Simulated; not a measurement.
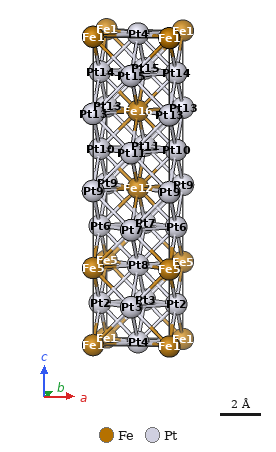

Starting structure of an interface cell of composition FePt₃. A ball-and-stick model of the cell of the calculation, seen from a free direction.

Case: antiphase boundary on (0 0 1), shift by [0.5, 0.5, 0] of the cube.

Computed with DFT PBE, scalar-relativistic, plane waves, PAW.

The input:
```yaml
crystal:
  lattice:
    - [3.9120742715, 0.0, 0.0]
    - [0.0, 3.9120742715, 0.0]
    - [0.0, 0.0, 15.648297086]
  atoms:
    - { symbol: Fe, position: [0.0, 0.0, 0.0], spin: 3.66 }
    - { symbol: Pt, position: [0.0, 0.5, 0.125], spin: 0.43 }
    - { symbol: Pt, position: [0.5, 0.0, 0.125], spin: 0.43 }
    - { symbol: Pt, position: [0.5, 0.5, 0.0], spin: 0.43 }
    - { symbol: Fe, position: [0.0, 0.0, 0.25], spin: 3.66 }
    - { symbol: Pt, position: [0.0, 0.5, 0.375], spin: 0.43 }
    - { symbol: Pt, position: [0.5, 0.0, 0.375], spin: 0.43 }
    - { symbol: Pt, position: [0.5, 0.5, 0.25], spin: 0.43 }
    - { symbol: Pt, position: [0.0, 0.0, 0.5], spin: 0.43 }
    - { symbol: Pt, position: [0.0, 0.5, 0.625], spin: 0.43 }
    - { symbol: Pt, position: [0.5, 0.0, 0.625], spin: 0.43 }
    - { symbol: Fe, position: [0.5, 0.5, 0.5], spin: 3.66 }
    - { symbol: Pt, position: [0.0, 0.0, 0.75], spin: 0.43 }
    - { symbol: Pt, position: [0.0, 0.5, 0.875], spin: 0.43 }
    - { symbol: Pt, position: [0.5, 0.0, 0.875], spin: 0.43 }
    - { symbol: Fe, position: [0.5, 0.5, 0.75], spin: 3.66 }
basis:
  ecutwfc: 420
kpoints:
  mp_grid: { grid: [10, 10, 3] }
hamiltonian:
  xc: pbe
scf:
  occupations: { method: gaussian, width: 0.1 }
  lower_state_search: "off"
output:
  forces: true
  stress: true
  eigenvalues: true
  populations: true
  write_density: true
  write_potential: true
  elf: true
  volumetric_format: npy
magnetization:
  spin_polarized: true
relax:
  adjacent_minimum: "off"
  f_tol: 0.02
  max_steps: 45
  cell: { fix: [a, b, alpha, beta, gamma], stress_tol: 0.1 }
```

Command:
```bash
dft run input.yaml --threads 4 --pin off --max-ram 11264MiB --backend cpu --events-out ev --progress --plain --runs-dir out
```

**Predict the outcome.**

Over 3 accepted moves (4 points after the start) the energy falls by 40.5 meV per cell of the calculation. Largest force component: 0.36 eV/Å at the start, 0.0024 eV/Å at the end. The pressure goes from −0.16 to 0.15 GPa. The SCF was repeated once at an unchanged geometry on a basis and grid sized afresh for the cell, which shifted the energy by 0.2 meV per cell of the calculation at most. The largest moves relative to the cell, 0.040 Å, are those of Fe1, Fe5, Fe12 and Fe16. Fe1 goes along −c. By element the largest moves are Fe 0.040 Å, Pt 0.027 Å. Cell: a = b unchanged at 3.912 Å, c 15.648 → 15.627 Å (−0.1 %). Volume −0.1 %. Some distances before and after: Fe1–Pt14 2.766 → 2.737 Å, Fe1–Pt2 2.766 → 2.793 Å, Pt10–Pt13 2.766 → 2.745 Å, Pt13–Pt14 2.766 → 2.784 Å. The run took 2.3 min on 4 threads of AMD EPYC 9R45 96-Core Processor (Zen 5), on a shared host, peak memory 2.8 GiB.

Step by step:

| step | E − E(0), meV/atom | largest force component, eV/Å | pressure, GPa | volume, Å³/atom | note |
| --- | --- | --- | --- | --- | --- |
| 0 | 0.00 | 0.3613 | -0.16 | 14.968 |  |
| 1 | -1.64 | 0.3233 | 0.59 | 14.921 |  |
| 2 | -2.33 | 0.1084 | 0.13 | 14.951 |  |
| 3 | -2.54 | 0.0024 | 0.15 | 14.948 |  |
| 4 | -2.53 | 0.0024 | 0.15 | 14.948 | same geometry, new basis |
